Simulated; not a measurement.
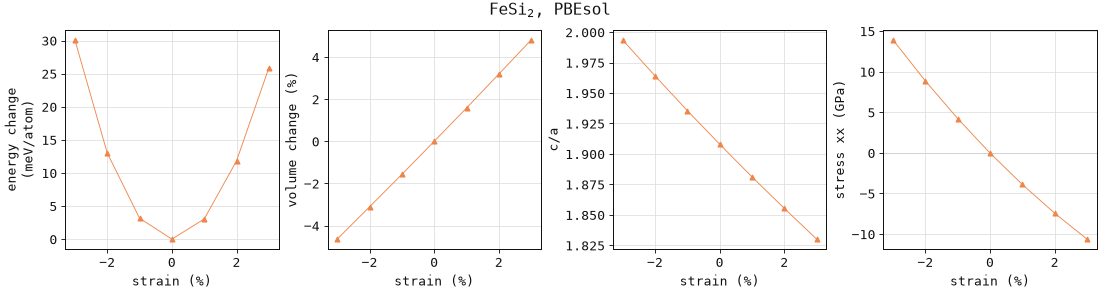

Plotted: energy change, volume change, c/a and stress xx against strain for FeSi₂, space group P4/mmm (No. 123).

Cell as given: a = 2.676 Å, b = 2.676 Å, c = 5.106 Å, α = 90.00°, β = 90.00°, γ = 90.00°; 3 atoms.

Method: energy, stress and cell of a relaxed crystal along a series of strains, atoms and what the cell freedom names relaxed within the symmetry; stress is positive in compression; plane waves with PAW datasets, Γ-centred k mesh; energies extrapolated to zero smearing. Level: PBEsol, no spin polarisation.

wave cutoff 420 eV; k mesh 16×16×8; occupations Gaussian; smearing width 0.1 eV; strain kind biaxial in the ab plane; cell freedom length and tilt of c free.

The stress yy equals the stress xx.

Is the given structure stable along this path?

Yes: the energy rises on both sides of the starting structure, which is therefore a minimum along this path.

How does the volume change vary with strain?

It rises from −4.64 % at strain −3 % to 4.81 % at 3 %.

Limits of the calculation: no spin polarisation, a magnetic state may lie lower.

The computed values:

```tsv
strain (%)	energy change (meV/atom)	volume change (%)	c/a	stress xx (GPa)
-3	30.09	-4.64	1.9936	13.91
-2	13.03	-3.11	1.9641	8.86
-1	3.16	-1.57	1.9356	4.23
0	0.00	0.00	1.9080	-0.02
1	3.03	1.58	1.8812	-3.89
2	11.81	3.19	1.8553	-7.43
3	25.85	4.81	1.8301	-10.62
```

Wall time of the runs with 3 atoms in the input: PBEsol single point, 7.7 s; PBEsol cell relaxation (6 runs), 36 to 64 s each. They ran on one thread (processor not recorded). Launch command: `dft run input.yaml --threads 1 --pin off --max-ram 1331MiB --backend cpu --events-out ev --progress --plain --runs-dir out`. The times give a sense of scale, and aren't a controlled comparison. The program was a development build.
